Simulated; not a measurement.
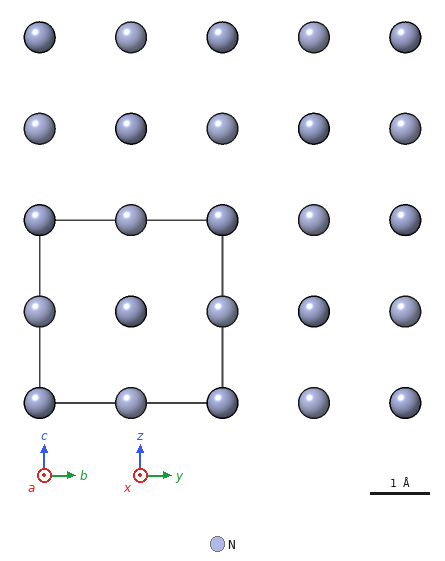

Energy scan for solid N (Fm-3m), in which the ratio of the cell's length along z to its lengths across, counted as 1 for the reference, is changed at fixed volume (a tetragonal or Bain path), with the atoms kept at their fractional coordinates. x, y and z are the Cartesian axes of the input. The picture shows the reference cell. The picture is a ball-and-stick view of the conventional cell (4 times the calculation's cell), repeated 2 × 2 × 2 with one cell outlined, seen along the a axis. Lengths and directions refer to the drawn axes.

Level of theory: DFT PBEsol, scalar-relativistic, plane waves, PAW. Settings: plane-wave cutoff 420 eV; k-point mesh 28 × 28 × 28; occupations gaussian; smearing width 0.15 eV; no spin polarisation. Energies (free energies at the smearing named) are counted from the cell as listed in its source, which wasn't relaxed.

Input file:
```yaml
crystal:
  lattice:
    - [0.0, 1.55380861, 1.55380861]
    - [1.55380861, 0.0, 1.55380861]
    - [1.55380861, 1.55380861, 0.0]
  atoms:
    - { symbol: "N", position: [0.0, 0.0, 0.0] }
basis:
  ecutwfc: 420
kpoints:
  mp_grid: { grid: [28, 28, 28] }
hamiltonian:
  xc: pbesol
scf:
  occupations: { method: gaussian, width: 0.15 }
output:
  forces: true
  stress: true
  eigenvalues: true
```

Launched with:
```bash
dft run input.yaml --threads 1 --pin off --max-ram 1228MiB --backend cpu --events-out ev --progress --plain --runs-dir out
```

> What energies does the calculation give (the relative ratio: 0.650, 0.707, 0.780, 0.850, 0.920, 0.960, 1.000, 1.100, 1.200, 1.300, 1.414, 1.500)?

| axial ratio over its reference value | energy change (meV/atom) |
| --- | --- |
| 0.650 | −200 |
| 0.707 | −218 |
| 0.780 | −186 |
| 0.850 | −111 |
| 0.920 | −37 |
| 0.960 | −10 |
| 1.000 | 0 |
| 1.100 | −44 |
| 1.200 | −137 |
| 1.300 | −253 |
| 1.414 | −395 |
| 1.500 | −507 |

Of the computed points the lowest is at the relative ratio 1.50, −507 meV/atom. Further local minima among the points: 0.707 (−218 meV/atom). A local maximum lies at 1.00 (0 meV/atom). The energy is still falling at the end of the range, so the minimum along this coordinate lies there or beyond. The end points stand at −200 meV/atom (0.65) and −507 meV/atom (1.50). The unrelaxed reference is under a pressure of −7.3 GPa. The distortion takes the space group from Fm-3m to I4/mmm, except for Im-3m at 0.707. At the relative ratio 1.50 the cell of the drawing goes a 3.108 → 2.715 Å, b 3.108 → 2.715 Å, c 3.108 → 4.072 Å.

Time and hardware: 12 of the runs behind this (PBEsol single point) needed 3.6 to 9.1 s of wall time each (median 6.5 s), on one thread (processor not recorded). The program was a development build.
